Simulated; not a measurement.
**LaZnSbO: density, localisation and related maps**

Input

```
crystal:
  lattice:
    - [4.246295, 0.0, 0.0]
    - [0.0, 4.246295, 0.0]
    - [0.0, 0.0, 9.666095]
  atoms:
    - { symbol: La, position: [0.0, 0.5, 0.880692] }
    - { symbol: La, position: [0.5, 0.0, 0.119308] }
    - { symbol: Zn, position: [0.0, 0.0, 0.5] }
    - { symbol: Zn, position: [0.5, 0.5, 0.5] }
    - { symbol: Sb, position: [0.5, 0.0, 0.68015] }
    - { symbol: Sb, position: [0.0, 0.5, 0.31985] }
    - { symbol: O, position: [0.5, 0.5, 0.0] }
    - { symbol: O, position: [0.0, 0.0, 0.0] }
basis:
  ecutwfc: 420
kpoints:
  mp_grid: { grid: [8, 8, 4] }
hamiltonian:
  xc: pbe
scf:
  occupations: { method: gaussian, width: 0.1 }
output:
  forces: true
  stress: true
  eigenvalues: true
  write_density: true
  write_potential: true
  elf: true
  volumetric_format: npy
relax:
  adjacent_minimum: "off"
  f_tol: 0.005
  max_steps: 80
  cell: { stress_tol: 0.05 }
```

Launched as:

```sh
dft run input.yaml --threads 4 --pin off --max-ram 10240MiB --backend cpu --events-out ev --progress --plain --runs-dir out
```

Below, planes, directions and counts refer to the conventional cell (a = 4.25 Å, b = 4.25 Å, c = 9.65 Å, α = 90.00°, β = 90.00°, γ = 90.00°).

The fields are those of the relaxed geometry.

Space group P4/nmm; a structure from a database of computed crystals, not necessarily the ambient phase.

Computed with an electronic-structure code, DFT PBE, scalar-relativistic, plane waves, PAW.

In a PAW calculation such maps are meaningful between the atoms, not at the nuclei.

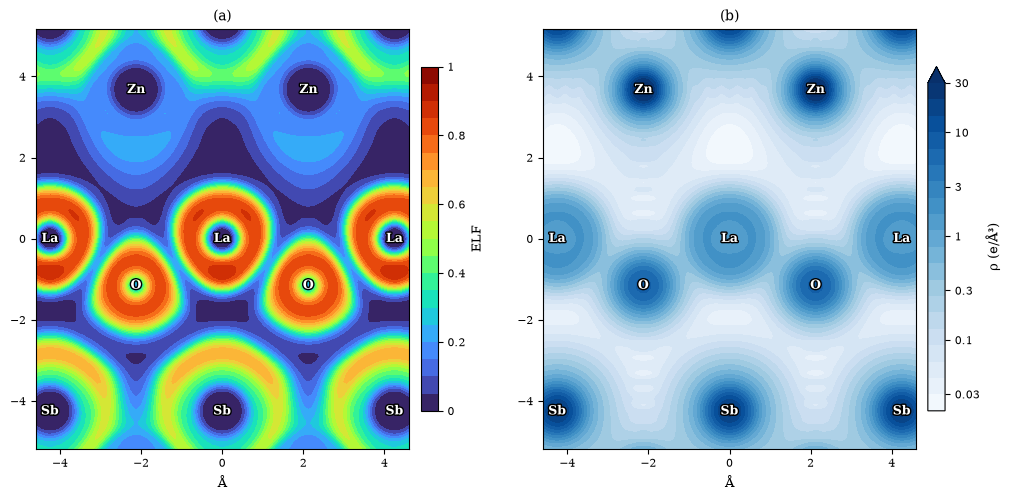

Figure 1. (a) electron localisation function; (b) valence pseudo-density on the (100) plane of the conventional cell.

What does the map show?

Answer.
- The plane passes through La, Zn, Sb and O nuclei.
- La–O (2.42 Å): the density is about 0.46 e/Å³ at the midpoint; the ELF is about 0.25 at the midpoint; no localised pair shows between them.
- Between the atoms the lowest density in this plane is 0.02 e/Å³.
- The features right at La lie inside the PAW spheres, where the map follows smoothed inner orbitals and isn't to be read closely.

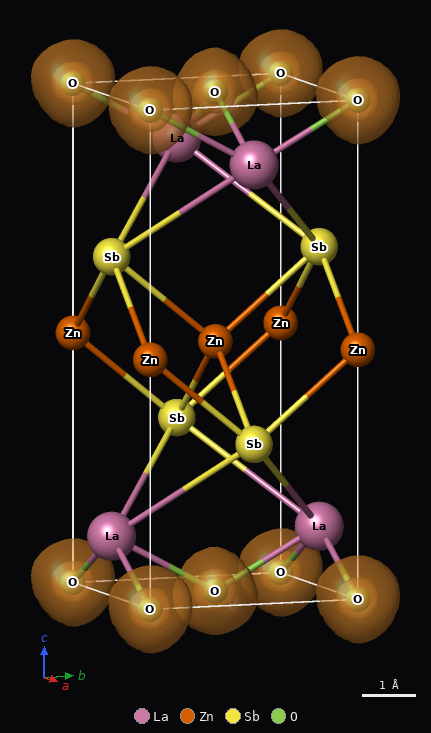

Figure 2. Isosurface of the electron localisation function at 0.75 (orange), seen slightly off an axis. Only the valence region is drawn (cores and ρ < 0.01 e/Å³ removed). Sticks mark near contacts.

Describe the localisation domains.

Answer. The ELF exceeds this value in two regions wrapped around O (the valence shell of each), counted in one cell of 8 atoms. Any copies at cell faces, edges or corners count once. Along the contacts the grid gives the following. Zn–Sb (2.74 Å): the ELF reaches about 0.55 near the midpoint.

Metal or insulator at this level of theory?

Answer. It has no gap at the Fermi level in this calculation.

Time and hardware: the PBE cell relaxation behind this (8 atoms in its input) took 2.5 min on 4 threads of AMD EPYC (Zen 3), with a peak memory of 0.85 GiB. The host was shared, so the time is rough. The program was a development build.
